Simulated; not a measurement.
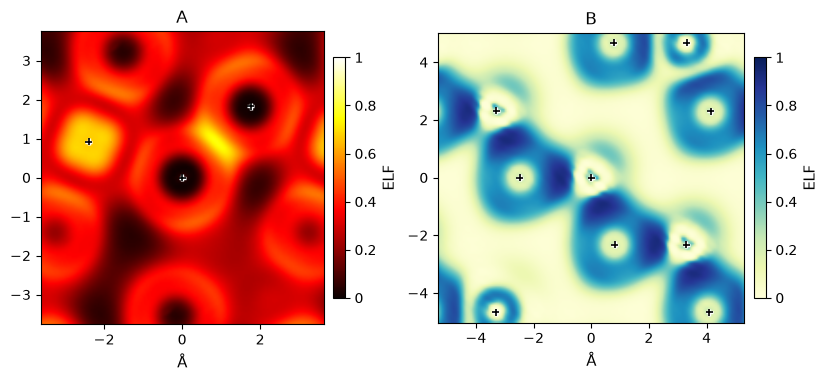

The electron localisation function of 2 systems, each on a plane through atoms (crosses mark nuclei in the plane).

These are results of DFT PBE, scalar-relativistic, plane waves, PAW, not measurements.

System 1: TiAl15As16 (cell with a defect), the (001) plane of the calculation cell. Spin-polarised.

```
Ti Al As
1.0
     5.72791    5.72791    5.72791
    -5.72791    5.72791   -5.72791
    -5.72791   -5.72791    5.72791
Ti Al As
1 15 16
Direct
  0.50000 0.75000 0.75000
  0.50000 0.49849 0.00097
  0.75097 0.49849 0.75000
  0.50000 0.25000 0.25000
  0.75151 0.25248 0.00151
  0.00000 0.25000 0.75000
  0.50000 0.00097 0.49849
  0.75151 0.00151 0.25248
  0.00248 0.00151 0.00151
  0.24849 0.00097 0.75000
  0.75097 0.75000 0.49849
  0.00000 0.75000 0.25000
  0.24849 0.75000 0.00097
  0.99752 0.49903 0.49903
  0.24903 0.49903 0.24752
  0.24903 0.24752 0.49903
  0.75456 0.00456 0.00456
  0.75022 0.75000 0.24889
  0.99889 0.75000 0.00022
  0.74867 0.49978 0.49978
  0.00111 0.50133 0.25111
  0.24978 0.49978 0.99867
  0.75022 0.24889 0.75000
  0.00111 0.25111 0.50133
  0.25133 0.25111 0.25111
  0.50000 0.24889 0.00022
  0.99889 0.00022 0.75000
  0.24978 0.99867 0.49978
  0.50000 0.00022 0.24889
  0.24544 0.75000 0.75000
  0.50000 0.75000 0.49544
  0.50000 0.49544 0.75000
```

System 2: Ge2Pt, the (111) plane of the conventional cell. Space group Pnnm.

Which map belongs to which system?

Panel A is system 2, Ge2Pt: the plane holds Ge and Pt. Ge–Ge (2.54 Å): the ELF peaks at about 0.75 between the atoms. Panel B is system 1, TiAl15As16: the plane holds Ti, Al and As. Al–As (2.47 Å): the ELF peaks at about 0.90 between the atoms.

Wall-clock times: PBE single point (6 atoms), 18 s on 2 threads of Intel Xeon Platinum 8488C (Sapphire Rapids); PBE relaxation (32 atoms), 76 s on 4 threads of Arm Neoverse V2. Launch command of the longer: `dft run input.yaml --threads 4 --pin off --max-ram 6144MiB --backend cpu --events-out ev --progress --plain --runs-dir out`. This isn't a like-for-like benchmark. The hosts were shared, and the program was a development build.
